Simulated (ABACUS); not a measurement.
**Run report: HgS, geometry relaxation (part 2 of 2)**

Continued. System: HgS (Fm-3m, 2 atoms in the cell). Method: Kohn-Sham DFT of a periodic cell, AM05, SSSP 1.3 efficiency PBE, no spin polarisation (ABACUS 3.10.1); cutoff 748.31 eV, 6×6×6 k-mesh, fermi-dirac of 0.05 eV. The structure derives from a Materials Project entry.

Geometry of the input (Å; fractional positions):
```
-2.7908  0.0000  2.7908
0.0000  2.7908  2.7908
-2.7908  2.7908  0.0000
Hg 0.0000  0.0000  0.0000
S  0.5000  0.5000  0.5000
```

## Output, continued
```
----------------------------------------------------------
     Energy           Rydberg                 eV
----------------------------------------------------------
 E_KohnSham     -333.7228084688      -4540.5317477379
 E_Harris       -333.6930796345      -4540.1272661970
 E_Fermi        0.7550082152         10.2724137638
----------------------------------------------------------

 PW ALGORITHM --------------- ION=   1  ELEC=   7--------------------------------

 Density error is 5.05594637852e-08
                          Error Threshold = 5.18868886476e-08
----------------------------------------------------------
     Energy           Rydberg                 eV
----------------------------------------------------------
 E_KohnSham     -333.7228105256      -4540.5317757223
 E_Harris       -333.7223440292      -4540.5254287134
 E_Fermi        0.7551461667         10.2742906900
----------------------------------------------------------

 PW ALGORITHM --------------- ION=   1  ELEC=   8--------------------------------

 Density error is 3.39077562896e-08
                          Error Threshold = 1.94459476097e-10
----------------------------------------------------------
     Energy           Rydberg                 eV
----------------------------------------------------------
 E_KohnSham     -333.7228105697      -4540.5317763222
 E_Harris       -333.7226907893      -4540.5301466261
 E_Fermi        0.7551625485         10.2745135752
----------------------------------------------------------

 PW ALGORITHM --------------- ION=   1  ELEC=   9--------------------------------

 Density error is 2.8491012862e-10
                          Error Threshold = 1.30414447268e-10
----------------------------------------------------------
     Energy           Rydberg                 eV
----------------------------------------------------------
 E_KohnSham     -333.7228105748      -4540.5317763921
 E_KS(sigma->0) -333.7221670283      -4540.5230204932
 E_Harris       -333.7230572985      -4540.5351332400
 E_band         -32.2627695326       -438.9574989043
 E_one_elec     -177.5291685674      -2415.4082537187
 E_Hartree      93.4344524731        1271.2409431444
 E_xc           -35.3085099203       -480.3969228054
 E_Ewald        -214.3182974673      -2915.9500312147
 E_entropy(-TS) -0.0012870929        -0.0175117979
 E_descf        0.0000000000         0.0000000000
 E_exx          0.0000000000         0.0000000000
 E_Fermi        0.7551587622         10.2744620603
----------------------------------------------------------

 charge density convergence is achieved
 final etot is -4540.5317764 eV
 EFERMI = 10.27446206 eV

 STATE ENERGY(eV) AND OCCUPATIONS    NSPIN == 1
[... levels at 4 further k points ...]

------------------------------------------------------------------------------------------
 TOTAL-FORCE (eV/Angstrom)
------------------------------------------------------------------------------------------
                       Hg1         0.0000000000         0.0000000000         0.0000000000
                        S1         0.0000000000         0.0000000000         0.0000000000
------------------------------------------------------------------------------------------

----------------------------------------------------------------
 TOTAL-STRESS (KBAR)
----------------------------------------------------------------
       -43.7302538909        -0.0000000000        -0.0000000000
        -0.0000000000       -43.7302538909        -0.0000000000
         0.0000000000         0.0000000000       -43.7302538909
----------------------------------------------------------------
 TOTAL-PRESSURE: -43.730254 KBAR

 Largest gradient in force is 0.000000 eV/A.
 Threshold is 0.010000 eV/A.

 Largest gradient in stress is 43.730254 kbar.
 Threshold is 1.000000 kbar.

 Relaxation is not converged yet!
DIRECT COORDINATES
    atom                   x                   y                   z     mag                  vx                  vy                  vz
taud_Hg1            0.0000000000        0.0000000000        0.0000000000  0.0000        0.0000000000        0.0000000000        0.0000000000
taud_S1            0.5000000000        0.5000000000        0.5000000000  0.0000        0.0000000000        0.0000000000        0.0000000000

                          Volume (Bohr^3) = 268.018355
                             Volume (A^3) = 39.716175

 Lattice vectors: (Cartesian coordinate: in unit of a_0)
            -0.485169           +0.000000           +0.485169
            +0.000000           +0.485169           +0.485169
            -0.485169           +0.485169           +0.000000
 Reciprocal vectors: (Cartesian coordinate: in unit of 2 pi/a_0)
            -1.030570           -1.030570           +1.030570
            +1.030570           +1.030570           +1.030570
            -1.030570           +1.030570           -1.030570

 -------------------------------------------
 STEP OF RELAXATION : 2
 -------------------------------------------

[... set-up of the moved cell ...]

 PW ALGORITHM --------------- ION=   2  ELEC=   1--------------------------------
 Notice: Threshold on eigenvalues was too large.
 hsover_error=0.260000 > DRHO=0.000482
 Origin diag ethr = 0.010000
 New diag ethr = 0.000002

 Density error is 0.000086876197
                          Error Threshold = 0.000001854717
----------------------------------------------------------
     Energy           Rydberg                 eV
----------------------------------------------------------
 E_KohnSham     -333.7255418583      -4540.5689374100
 E_Harris       -333.6388951289      -4539.3900481772
 E_Fermi        0.8781512296         11.9478604277
----------------------------------------------------------

[... 4 further cycles ...]
 PW ALGORITHM --------------- ION=   2  ELEC=   6--------------------------------

 Density error is 0.000000001765
                          Error Threshold = 0.000000000061
----------------------------------------------------------
     Energy           Rydberg                 eV
----------------------------------------------------------
 E_KohnSham     -333.7255617166      -4540.5692075962
 E_KS(sigma->0) -333.7249013104      -4540.5602223090
 E_Harris       -333.7262002960      -4540.5778959154
 E_band         -29.6840444217       -403.8721438201
 E_one_elec     -166.9509020638      -2271.4835543078
 E_Hartree      89.5000548658        1217.7107174869
 E_xc           -35.4034918524       -481.6892182886
 E_Ewald        -220.8699018538      -3005.0891819123
 E_entropy(-TS) -0.0013208124        -0.0179705743
 E_descf        0.0000000000         0.0000000000
 E_exx          0.0000000000         0.0000000000
 E_Fermi        0.8785839410         11.9537477689
----------------------------------------------------------

 charge density convergence is achieved
 final etot is -4540.56920759619 eV
 EFERMI = 11.95374776894 eV

 STATE ENERGY(eV) AND OCCUPATIONS    NSPIN == 1
[... levels at 4 further k points ...]

------------------------------------------------------------------------------------------
 TOTAL-FORCE (eV/Angstrom)
------------------------------------------------------------------------------------------
                       Hg1         0.0000000000         0.0000000000         0.0000000000
                        S1         0.0000000000         0.0000000000         0.0000000000
------------------------------------------------------------------------------------------

----------------------------------------------------------------
 TOTAL-STRESS (KBAR)
----------------------------------------------------------------
        17.2448507858         0.0000000000        -0.0000000000
        -0.0000000000        17.2448507858         0.0000000000
         0.0000000000         0.0000000000        17.2448507858
----------------------------------------------------------------
 TOTAL-PRESSURE: 17.244851 KBAR

 Largest gradient in force is 0.000000 eV/A.
 Threshold is 0.010000 eV/A.

 Largest gradient in stress is 17.244851 kbar.
 Threshold is 1.000000 kbar.

 Relaxation is not converged yet!
DIRECT COORDINATES
    atom                   x                   y                   z     mag                  vx                  vy                  vz
taud_Hg1            0.0000000000        0.0000000000        0.0000000000  0.0000        0.0000000000        0.0000000000        0.0000000000
taud_S1            0.5000000000        0.5000000000        0.5000000000  0.0000        0.0000000000        0.0000000000        0.0000000000

                          Volume (Bohr^3) = 273.891080
                             Volume (A^3) = 40.586422

 Lattice vectors: (Cartesian coordinate: in unit of a_0)
            -0.488687           +0.000000           +0.488687
            +0.000000           +0.488687           +0.488687
            -0.488687           +0.488687           +0.000000
 Reciprocal vectors: (Cartesian coordinate: in unit of 2 pi/a_0)
            -1.023150           -1.023150           +1.023150
            +1.023150           +1.023150           +1.023150
            -1.023150           +1.023150           -1.023150

 -------------------------------------------
 STEP OF RELAXATION : 3
 -------------------------------------------

[... set-up of the moved cell ...]

 PW ALGORITHM --------------- ION=   3  ELEC=   1--------------------------------
 Notice: Threshold on eigenvalues was too large.
 hsover_error=0.260000 > DRHO=0.000224
 Origin diag ethr = 0.010000
 New diag ethr = 0.000001

 Density error is 0.000128437630
                          Error Threshold = 0.000000860081
----------------------------------------------------------
     Energy           Rydberg                 eV
----------------------------------------------------------
 E_KohnSham     -333.7258766350      -4540.5734922809
 E_Harris       -333.8241670455      -4541.9108019220
 E_Fermi        0.8484135122         11.5432580263
----------------------------------------------------------

[... 4 further cycles ...]
 PW ALGORITHM --------------- ION=   3  ELEC=   6--------------------------------

 Density error is 0.000000004038
                          Error Threshold = 0.000000000127
----------------------------------------------------------
     Energy           Rydberg                 eV
----------------------------------------------------------
 E_KohnSham     -333.7259035349      -4540.5738582735
 E_KS(sigma->0) -333.7252414689      -4540.5648504028
 E_Harris       -333.7249529474      -4540.5609248663
 E_band         -30.3215786975       -412.5462426410
 E_one_elec     -169.5106385911      -2306.3105564581
 E_Hartree      90.4456054220        1230.5755927996
 E_xc           -35.3796815130       -481.3652620016
 E_Ewald        -219.2798647208      -2983.4556168719
 E_entropy(-TS) -0.0013241321        -0.0180157414
 E_descf        0.0000000000         0.0000000000
 E_exx          0.0000000000         0.0000000000
 E_Fermi        0.8479049707         11.5363389634
----------------------------------------------------------

 charge density convergence is achieved
 final etot is -4540.57385827351 eV
 EFERMI = 11.53633896338 eV

 STATE ENERGY(eV) AND OCCUPATIONS    NSPIN == 1
 1/4 kpoint (Cartesian) = 0.00000 0.00000 0.00000 (1989 pws)
       1    -103.065450       0.009259
       2     -51.257409       0.009259
       3     -51.257409       0.009259
       4     -51.257409       0.009259
       5      -2.242372       0.009259
       6       5.088200       0.009259
       7       5.088200       0.009259
       8       5.088200       0.009259
       9       5.089898       0.009259
      10       5.089898       0.009259
      11      10.039024       0.009259
      12      10.039024       0.009259
      13      10.039024       0.009259
      14      10.715804       0.009259
      15      20.991704       0.000000
      16      20.991704       0.000000
      17      20.991704       0.000000

 2/4 kpoint (Cartesian) = -0.17053 0.17053 0.17053 (2022 pws)
       1    -103.065442       0.074074
       2     -51.258047       0.074074
       3     -51.257516       0.074074
       4     -51.257516       0.074074
       5      -1.976222       0.074074
       6       4.891754       0.074074
       7       4.891754       0.074074
       8       4.983417       0.074074
       9       5.183183       0.074074
      10       5.183183       0.074074
      11       8.064359       0.074074
      12      10.426067       0.074074
      13      10.426067       0.074074
      14      12.810674       0.000000
      15      18.668012       0.000000
      16      19.858044       0.000000
      17      19.858044       0.000000

 3/4 kpoint (Cartesian) = -0.34105 0.34105 0.34105 (2006 pws)
       1    -103.065427       0.074074
       2     -51.259323       0.074074
       3     -51.257729       0.074074
       4     -51.257729       0.074074
       5      -1.328441       0.074074
       6       4.424502       0.074074
       7       4.551914       0.074074
       8       4.551914       0.074074
       9       5.381564       0.074074
      10       5.381564       0.074074
      11       6.706843       0.074074
      12      11.223067       0.073934
      13      11.223067       0.073934
      14      14.372241       0.000000
      15      16.792567       0.000000
      16      17.771226       0.000000
      17      17.771226       0.000000

 4/4 kpoint (Cartesian) = -0.51158 0.51158 0.51158 (2036 pws)
       1    -103.065420       0.037037
       2     -51.259961       0.037037
       3     -51.257835       0.037037
       4     -51.257835       0.037037
       5      -0.905644       0.037037
       6       3.873425       0.037037
       7       4.402287       0.037037
       8       4.402287       0.037037
       9       5.485597       0.037037
      10       5.485597       0.037037
      11       6.432397       0.037037
      12      11.671047       0.002345
      13      11.671047       0.002345
      14      14.419187       0.000000
      15      16.617238       0.000000
      16      16.873145       0.000000
      17      16.873145       0.000000

------------------------------------------------------------------------------------------
 TOTAL-FORCE (eV/Angstrom)
------------------------------------------------------------------------------------------
                       Hg1         0.0000000000         0.0000000000         0.0000000000
                        S1         0.0000000000         0.0000000000         0.0000000000
------------------------------------------------------------------------------------------

----------------------------------------------------------------
 TOTAL-STRESS (KBAR)
----------------------------------------------------------------
         0.3233586784        -0.0000000000        -0.0000000000
         0.0000000000         0.3233586784         0.0000000000
         0.0000000000        -0.0000000000         0.3233586784
----------------------------------------------------------------
 TOTAL-PRESSURE: 0.323359 KBAR

 Largest gradient in force is 0.000000 eV/A.
 Threshold is 0.010000 eV/A.

 Largest gradient in stress is 0.323359 kbar.
 Threshold is 1.000000 kbar.

 Relaxation is converged!

 --------------------------------------------
 !FINAL_ETOT_IS -4540.5738582735093587 eV
 --------------------------------------------
```

## Trajectory as extended XYZ (Å, eV, eV/Å), 3 frames, from step=0 to step=2
```
2
Lattice="-2.7908 0.0000 2.7908 0.0000 2.7908 2.7908 -2.7908 2.7908 0.0000" Properties=species:S:1:pos:R:3:forces:R:3 step=0 energy=-4540.53178 pressure_GPa=-4.37
Hg    0.0000    0.0000    0.0000    0.0000   0.0000   0.0000
S    -2.7908    2.7908    2.7908    0.0000   0.0000   0.0000
2
Lattice="-2.7080 0.0000 2.7080 0.0000 2.7080 2.7080 -2.7080 2.7080 0.0000" Properties=species:S:1:pos:R:3:forces:R:3 step=1 energy=-4540.56921 pressure_GPa=1.72
Hg    0.0000    0.0000    0.0000    0.0000   0.0000   0.0000
S    -2.7080    2.7080    2.7080    0.0000   0.0000   0.0000
2
Lattice="-2.7276 0.0000 2.7276 0.0000 2.7276 2.7276 -2.7276 2.7276 0.0000" Properties=species:S:1:pos:R:3:forces:R:3 step=2 energy=-4540.57386 pressure_GPa=0.03
Hg    0.0000    0.0000    0.0000    0.0000   0.0000   0.0000
S    -2.7276    2.7276    2.7276    0.0000   0.0000   0.0000
```

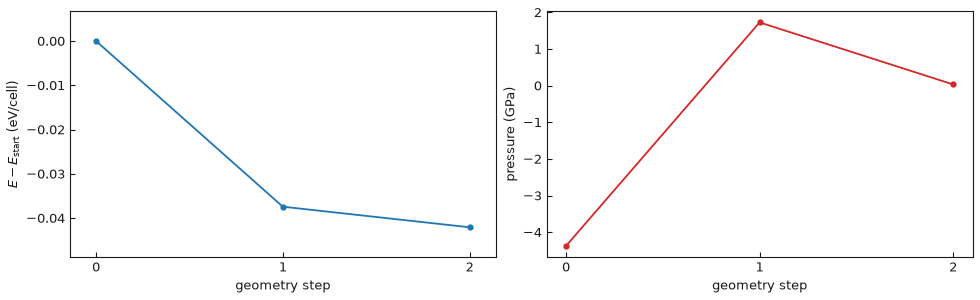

Fig. 1: Progress of the relaxation, step by step (steps are counted from 0).

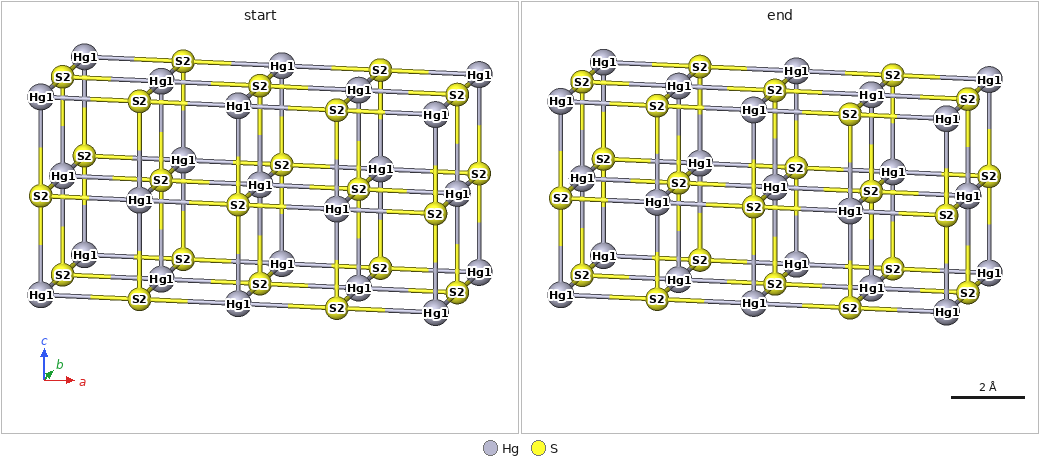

Fig. 2: Before (left) and after (right) the relaxation, at one scale (ball-and-stick view of the cell 4 times as large as that of the calculation, set on its symmetry axes, repeated 2 × 1 × 1, seen slightly off an axis). The atoms keep their places relative to the cell (all moves are under 0.005 Å). The volume changes by −6.6 %, with a = b = c 5.582 → 5.455 Å (−2.3 %). Among the contacts that change: Hg1–S2 2.791 → 2.728 Å. The space group stays Fm-3m (No. 225). After 2 geometry steps the energy has fallen by 42.1 meV per cell of the calculation. All forces vanish by symmetry, so only the cell relaxes. The pressure goes from −4.37 to 0.03 GPa. (Atoms are counted from 1 in the order of the input.)

## Key numbers

| quantity | value |
| --- | --- |
| outcome | converged |
| space group (tolerance 0.01 Å) | Fm-3m (225) |
| electrons treated | 26 |
| free energy | −4540.5739 eV |
| Fermi energy | 11.536 eV |
| gap on the k-point mesh | none (metallic) |
| pressure | 0.03 GPa |
| final volume | 40.59 Å³ |
| largest force (length of the vector) at the end | under 0.001 eV/Å |
| final cell | a = 3.857 Å, b = 3.857 Å, c = 3.857 Å, α = 60.00°, β = 60.00°, γ = 60.00° |

Spin–orbit coupling is left out, which matters for Hg.

Hardware: 4 MPI ranks of Intel Xeon Platinum 8488C (Sapphire Rapids). The host was shared with other jobs.
